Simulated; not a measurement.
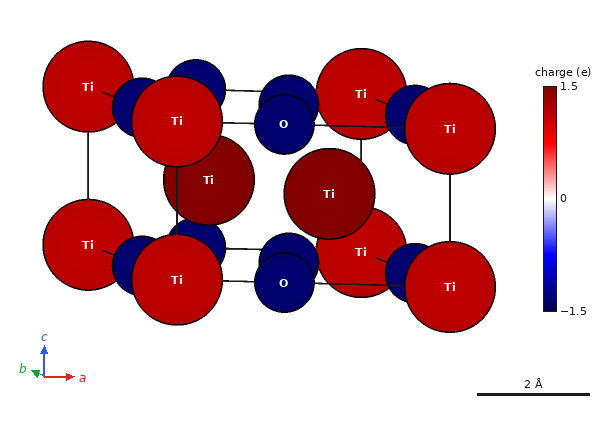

Shown here is a spheres-only view of the crystal, taken slightly off an axis. Lines trace the edges of the simulation cell. The atoms of this TiO cell are coloured by their Bader charge.

Theory: DFT PBE, scalar-relativistic, plane waves, PAW. Numerical settings: an energy cutoff of 420 eV, k-grid 12×12×12, Gaussian smearing of 0.1 eV, no spin polarisation.

> Which atoms are positive and which negative?

Most positive: Ti; most negative: O. Charges: about Ti +1.1 to +1.5 e; O -1.3 e.

Starting structure: a structure listed in the Materials Project. Earlier steps of the study may have refined or changed the cell and positions. It was the input of a calculation with the program.

A run of the PBE single point behind this (6 atoms in its input) took 2.2 min of wall time on one thread of Intel Xeon Platinum 8488C (Sapphire Rapids), with a peak memory of 0.82 GiB. The host was shared with other jobs. The program was a development build.
